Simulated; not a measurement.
**Two runs on TaN**

System: TaN (Fm-3m, 2 atoms in the cell).
Method of the first run: Kohn-Sham DFT of a periodic cell, PBE0, spin-orbit coupling, built-in PAW, no spin polarisation.

The structure derives from a Materials Project entry. Text and figures count atoms from 1; the logs count them from 0 in places.

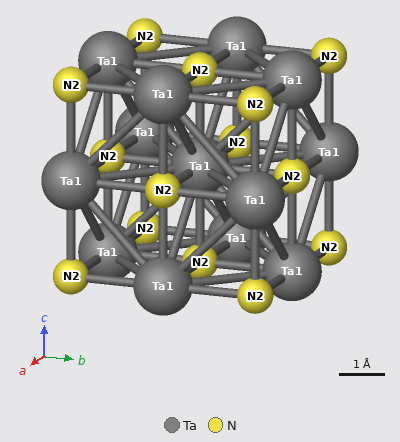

The input geometry (ball-and-stick view of the cell 4 times as large as that of the calculation, set on its symmetry axes, seen slightly off an axis; atoms are numbered from 1 in the order of the input). Near neighbours in the crystal (not all of them lie inside the picture): Ta has 6 N at 2.21 Å and 12 Ta at 3.13 Å; N has 6 Ta at 2.21 Å.

The input, the first run:
```yaml
crystal:
  lattice:
    - [0.0, 2.211323, 2.211323]
    - [2.211323, 0.0, 2.211323]
    - [2.211323, 2.211323, 0.0]
  atoms:
    - { symbol: Ta, position: [0.5, 0.5, 0.5] }
    - { symbol: "N", position: [0.0, 0.0, 0.0] }
hamiltonian:
  xc: pbe0
  pseudopotentials: { kind: paw_fr }
magnetization:
  noncollinear: true
  spin_orbit: true
kpoints:
  mp_grid: { grid: [4, 4, 4] }
scf:
  occupations: { method: fermi_dirac, width: 0.05 }
output:
  forces: true
  stress: true
  eigenvalues: true
  write_density: true
  write_potential: true
  elf: true
  volumetric_format: npy
```

Launched with:
```bash
dft run input.yaml --threads 2 --pin off --max-ram 5632MiB --backend cpu --events-out ev --progress --plain --runs-dir out
```

Hardware: 2 threads of Arm Neoverse V1, 24 GiB of memory available, shared host.

Output, shortened to warnings, some set-up lines, iterations and results (the first run):
```
Warning: output.stress: scf.convergence.dr2_threshold = 1e-7 eV (the SCF's general default) is looser than the 2e-10 eV advised for a printed stress (1e-10 eV for each atom of the cell: 2). What an SCF threshold leaves in a stress goes as its square root, and in the free energy as the threshold itself, and one threshold admits the most on a small cell: of the crystals measured, under no hybrid …
Warning: output.stress: scf.exx.energy_threshold = 1e-6 eV is looser than the 2e-8 eV advised for a stress under a hybrid functional (1e-8 eV for each atom of the cell: 2). Every SCF of the exchange loop can meet its threshold on dr2 while the loop round them stops early: no threshold on dr2 bounds what that leaves in the stress. Set scf.exx.energy_threshold to 2e-8 eV or tighter. The threshold …
Basis set: ecut = 420 eV, 411 PW (Γ), exchange–correlation on 48×48×48 points (8 copies of the dense FFT grid, shifted against one another)
Symmetry: 48 space group operations + 48 with time reversal
k-points: 8 of 64
Initial density: superposition of atomic densities (chi_scale 0.1, normalization cell, long waves kept (reshape's long-wave potential 0.00 eV rms))
[...]
SCF iter   1: F=—  HF=-10340.499549 eV  |F-HF|=—  |Δ(HF+E_count)|=         —  Δρ=5.32e-2  dr2=6.72e-1  dr2_m=0.00e0 (ungated)  ethr=1.00e-1  |M|=0.00e0 ∫|m|=0.00e0 μB  …
SCF iter   2: F=—  HF=-10340.408321 eV  |F-HF|=—  |Δ(HF+E_count)|=   9.12e-2  Δρ=3.31e-2  dr2=1.96e-1  dr2_m=0.00e0 (ungated)  ethr=3.73e-3  |M|=0.00e0 ∫|m|=0.00e0 μB  …
SCF iter   3: F=—  HF=-10340.398308 eV  |F-HF|=—  |Δ(HF+E_count)|=   1.00e-2  Δρ=1.07e-2  dr2=9.93e-3  dr2_m=0.00e0 (ungated)  ethr=5.43e-5  |M|=0.00e0 ∫|m|=0.00e0 μB  …
SCF iter   4: F=—  HF=-10340.400426 eV  |F-HF|=—  |Δ(HF+E_count)|=   2.12e-3  Δρ=1.68e-3  dr2=7.82e-4  dr2_m=0.00e0 (ungated)  ethr=5.43e-5  |M|=0.00e0 ∫|m|=0.00e0 μB  …
SCF iter   5: F=—  HF=-10340.400291 eV  |F-HF|=—  |Δ(HF+E_count)|=   1.35e-4  Δρ=4.79e-4  dr2=2.59e-5  dr2_m=0.00e0 (ungated)  ethr=4.35e-6  |M|=0.00e0 ∫|m|=0.00e0 μB  …
[... 16 lines ...]
SCF iter   4: F=—  HF=-10320.852784 eV  |F-HF|=—  |Δ(HF+E_count)|=   3.21e-7  Δρ=6.09e-6  dr2=1.84e-8  dr2_m=0.00e0 (ungated)  ethr=1.86e-10  |M|=0.00e0 ∫|m|=0.00e0 μB  …
SCF iter   5: F=—  HF=-10320.852784 eV  |F-HF|=—  |Δ(HF+E_count)|=  7.91e-10  Δρ=2.04e-6  dr2=1.57e-8  dr2_m=0.00e0 (ungated)  ethr=1.42e-11  |M|=0.00e0 ∫|m|=0.00e0 μB  …
SCF iter   6: F=—  HF=-10320.852784 eV  |F-HF|=—  |Δ(HF+E_count)|=  1.53e-10  Δρ=6.65e-7  dr2=1.54e-8  dr2_m=0.00e0 (ungated)  ethr=2.28e-12  |M|=0.00e0 ∫|m|=0.00e0 μB  …
SCF iter   7: F=-10320.852784 eV  HF=-10320.852784 eV  |F-HF|=8.41e-9  |Δ(HF+E_count)|=   1.44e-7  Δρ=5.71e-6  dr2=9.32e-9  dr2_m=0.00e0 (ungated)  ethr=1.06e-12 (applied; …
SCF 3 converged in 7 iterations: F = -10320.852784 eV  dr2 = 9.32e-9
  Residual-converged pass: ⟨swp⟩=1.1  Hψ=210  notcnv=0  max |occ|·‖R‖ = 2.2e-6 eV (tolerance 2.4e-6 eV)  dr2=9.32e-9  dr2_m=0.00e0 (ungated)  dr2_onsite=3.04e-10  max |Δocc| = 2.7e-14
hybrid outer 2: dexx = +8.283e-7 eV, tail = 2.84e-8 eV, Δε = 3.71e-3 eV (about 1.43e-4 eV left of the loop's levels)
hybrid SCF converged: 2 outer / 15 inner (+8 warm-up), last move |dexx| = 8.28e-7 eV, tail = 2.84e-8 eV
Magnetization: |M| = 0.0000 μB,  M = (+0.0000, +0.0000, +0.0000) μB
Absolute magnetization: 0.0000 μB (∫|m|)
  site 0: m = (+0.0000, +0.0000, +0.0000) μB, |m| = 0.0000 μB  (R = 0.91 Å)
  site 1: m = (+0.0000, +0.0000, +0.0000) μB, |m| = 0.0000 μB  (R = 0.91 Å)
Free energy (F): -10320.852784 eV
Frozen-core exchange: fock
Harris-Foulkes:  -10320.852784 eV  (|F-HF|=8.41e-9)
Internal energy: -10320.845729 eV  (E = F + TS)
E sigma→0 (E₀):  -10320.849257 eV
Entropy (-TS):   -0.007055 eV (-3.527 meV/atom)
Fermi energy:    21.153323 eV
--- Per-component energies (eV) ---
  E_band       = -93.320067
  E_kinetic    = 497.883547
  E_local      = -588.713597  (includes V_loc(G=0)·N_el)
  E_nonlocal   = 57.664491
  E_hartree    = 196.806749
  E_xc         = -215.547653
  E_vxc        = -217.594701  (∫ρ·V_xc dr)
  E_exx        = -56.967500  (= α·E_x^exact, valence–valence)
  E_paw        = -8529.964121  (= ΣΔE_a)
  E_vpaw       = -122.237580  (= ΣTr[D̂ρ^β])
  E_aug_tail   = 0.000153  (compensation charges beyond the density's cutoff)
  E_ewald      = -1678.620117
  E_core_change = -3.387681  (= ΣΔE_core)
  E_smearing   = -0.007055  (= −TS)
  E_closure    = 0.000000  (closes the sum)
  Σ components = -10320.852784   (vs F -10320.852784, Δ=0.00e0)
--- Forces (eV/Å), atoms counted from 1 ---
  atom   1  Ta     0.00000000     0.00000000    -0.00000000
  atom   2  N     -0.00000000    -0.00000000     0.00000000
  max |Σ_I F_I| component: 4.34e-26 eV/Å
--- Stress (GPa, compression-positive) ---
       -8.572581       0.000000       0.000000
        0.000000      -8.572581      -0.000000
        0.000000       0.000000      -8.572581
  P = ⅓ Tr σ = -8.5726 GPa (-85.726 kbar)
```

The input of the second run differs as follows (lines with − go, lines with + come):
```diff
-  xc: pbe0
+  xc: hse06
-  write_density: true
-  write_potential: true
-  elf: true
-  volumetric_format: npy
```

What does this change do to the results?

The total energies belong to different methods, so their difference says nothing on which is more stable or more accurate. The functional changes from PBE0 to HSE06. The SCF takes 19 iterations against 23.

Output, shortened to warnings, some set-up lines, iterations and results (the second run):
```
Warning: output.stress: scf.convergence.dr2_threshold = 1e-7 eV (the SCF's general default) is looser than the 2e-10 eV advised for a printed stress (1e-10 eV for each atom of the cell: 2). What an SCF threshold leaves in a stress goes as its square root, and in the free energy as the threshold itself, and one threshold admits the most on a small cell: of the crystals measured, under no hybrid …
Warning: output.stress: scf.exx.energy_threshold = 1e-6 eV is looser than the 2e-8 eV advised for a stress under a hybrid functional (1e-8 eV for each atom of the cell: 2). Every SCF of the exchange loop can meet its threshold on dr2 while the loop round them stops early: no threshold on dr2 bounds what that leaves in the stress. Set scf.exx.energy_threshold to 2e-8 eV or tighter. The threshold …
Basis set: ecut = 420 eV, 411 PW (Γ), exchange–correlation on 48×48×48 points (8 copies of the dense FFT grid, shifted against one another)
Symmetry: 48 space group operations + 48 with time reversal
k-points: 8 of 64
Initial density: superposition of atomic densities (chi_scale 0.1, normalization cell, long waves kept (reshape's long-wave potential 0.00 eV rms))
[...]
SCF iter   1: F=—  HF=-10340.499469 eV  |F-HF|=—  |Δ(HF+E_count)|=         —  Δρ=5.32e-2  dr2=6.72e-1  dr2_m=0.00e0 (ungated)  ethr=1.00e-1  |M|=0.00e0 ∫|m|=0.00e0 μB  …
SCF iter   2: F=—  HF=-10340.408377 eV  |F-HF|=—  |Δ(HF+E_count)|=   9.11e-2  Δρ=3.31e-2  dr2=1.96e-1  dr2_m=0.00e0 (ungated)  ethr=3.73e-3  |M|=0.00e0 ∫|m|=0.00e0 μB  …
SCF iter   3: F=—  HF=-10340.398415 eV  |F-HF|=—  |Δ(HF+E_count)|=   9.96e-3  Δρ=1.07e-2  dr2=9.94e-3  dr2_m=0.00e0 (ungated)  ethr=5.43e-5  |M|=0.00e0 ∫|m|=0.00e0 μB  …
SCF iter   4: F=—  HF=-10340.400530 eV  |F-HF|=—  |Δ(HF+E_count)|=   2.12e-3  Δρ=1.67e-3  dr2=7.80e-4  dr2_m=0.00e0 (ungated)  ethr=5.43e-5  |M|=0.00e0 ∫|m|=0.00e0 μB  …
SCF iter   5: F=—  HF=-10340.400396 eV  |F-HF|=—  |Δ(HF+E_count)|=   1.34e-4  Δρ=4.81e-4  dr2=2.63e-5  dr2_m=0.00e0 (ungated)  ethr=4.33e-6  |M|=0.00e0 ∫|m|=0.00e0 μB  …
[... 12 lines ...]
SCF iter   2: F=—  HF=-10323.280161 eV  |F-HF|=—  |Δ(HF+E_count)|=   1.66e-7  Δρ=6.80e-5  dr2=3.25e-7  dr2_m=0.00e0 (ungated)  ethr=7.44e-9  |M|=0.00e0 ∫|m|=0.00e0 μB  …
SCF iter   3: F=—  HF=-10323.280161 eV  |F-HF|=—  |Δ(HF+E_count)|=   8.98e-8  Δρ=2.99e-5  dr2=7.16e-8  dr2_m=0.00e0 (ungated)  ethr=1.77e-9  |M|=0.00e0 ∫|m|=0.00e0 μB  …
SCF iter   4: F=—  HF=-10323.280161 eV  |F-HF|=—  |Δ(HF+E_count)|=   1.65e-8  Δρ=1.20e-5  dr2=2.72e-8  dr2_m=0.00e0 (ungated)  ethr=3.97e-10  |M|=0.00e0 ∫|m|=0.00e0 μB  …
SCF iter   5: F=-10323.280161 eV  HF=-10323.280161 eV  |F-HF|=2.26e-10  |Δ(HF+E_count)|=   9.97e-9  Δρ=1.70e-6  dr2=2.94e-10  dr2_m=0.00e0 (ungated)  ethr=1.47e-10  …
SCF 3 converged in 5 iterations: F = -10323.280161 eV  dr2 = 2.94e-10
  Residual-converged pass: ⟨swp⟩=2.9  Hψ=394  notcnv=0  max |occ|·‖R‖ = 2.4e-6 eV (tolerance 2.4e-6 eV)  dr2=2.73e-10  dr2_m=0.00e0 (ungated)  dr2_onsite=3.86e-11  max |Δocc| = 2.5e-12
hybrid outer 2: dexx = +3.727e-7 eV, tail = 5.95e-9 eV, Δε = 1.70e-3 eV (about 3.84e-5 eV left of the loop's levels)
hybrid SCF converged: 2 outer / 11 inner (+8 warm-up), last move |dexx| = 3.73e-7 eV, tail = 5.95e-9 eV
Magnetization: |M| = 0.0000 μB,  M = (+0.0000, +0.0000, +0.0000) μB
Absolute magnetization: 0.0000 μB (∫|m|)
  site 0: m = (+0.0000, +0.0000, +0.0000) μB, |m| = 0.0000 μB  (R = 0.91 Å)
  site 1: m = (+0.0000, +0.0000, +0.0000) μB, |m| = 0.0000 μB  (R = 0.91 Å)
Free energy (F): -10323.280161 eV
Frozen-core exchange: fock
Harris-Foulkes:  -10323.280161 eV  (|F-HF|=2.26e-10)
Internal energy: -10323.269325 eV  (E = F + TS)
E sigma→0 (E₀):  -10323.274743 eV
Entropy (-TS):   -0.010836 eV (-5.418 meV/atom)
Fermi energy:    21.267465 eV
--- Per-component energies (eV) ---
  E_band       = -86.348790
  E_kinetic    = 498.009736
  E_local      = -589.011527  (includes V_loc(G=0)·N_el)
  E_nonlocal   = 57.708819
  E_hartree    = 196.979519
  E_xc         = -223.367489
  E_vxc        = -224.174118  (∫ρ·V_xc dr)
  E_exx        = -49.594914  (= α·E_x^exact, valence–valence)
  E_paw        = -8532.000268  (= ΣΔE_a)
  E_vpaw       = -123.651155  (= ΣTr[D̂ρ^β])
  E_aug_tail   = 0.000153  (compensation charges beyond the density's cutoff)
  E_ewald      = -1678.620117
  E_core_change = -3.373237  (= ΣΔE_core)
  E_smearing   = -0.010836  (= −TS)
  E_closure    = -0.000000  (closes the sum)
  Σ components = -10323.280161   (vs F -10323.280161, Δ=0.00e0)
--- Forces (eV/Å), atoms counted from 1 ---
  atom   1  Ta     0.00000000     0.00000000    -0.00000000
  atom   2  N     -0.00000000     0.00000000    -0.00000000
  max |Σ_I F_I| component: 1.71e-30 eV/Å
--- Stress (GPa, compression-positive) ---
       -8.626758       0.000000      -0.000000
        0.000000      -8.626758      -0.000000
       -0.000000       0.000000      -8.626758
  P = ⅓ Tr σ = -8.6268 GPa (-86.268 kbar)
```

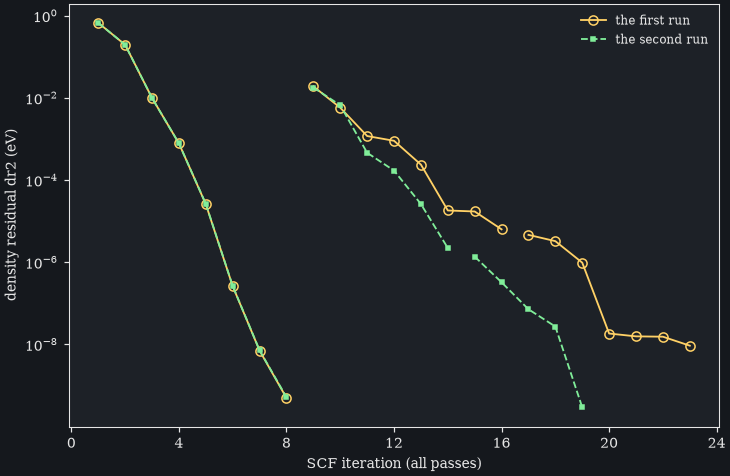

Convergence of the two runs: density residual dr2 against the SCF iteration. A break in a curve parts two SCF passes. The first run takes 23 iterations in all, and the second run takes 19.

The two runs side by side:

```csv
quantity,the first run,the second run
outcome,converged,converged
free energy per atom (eV),−5160.4264,−5161.6401
"energy per atom, smearing taken to zero (eV)",−5160.4246,−5161.6374
gap on the mesh (eV),0.00,0.00
pressure (GPa),−8.57,−8.63
largest force (eV/Å),0.000,0.000
SCF iterations,23,19
irreducible k-points,8,8
plane waves at Γ,411,411
wall time (shared host),22 s,23 s
```

For both runs: Warnings: the exchange loop's threshold is looser than advised for the stress; the SCF threshold is looser than advised for the printed stress. The k-point mesh may be coarse for a cell of this size, so the results may not be converged.
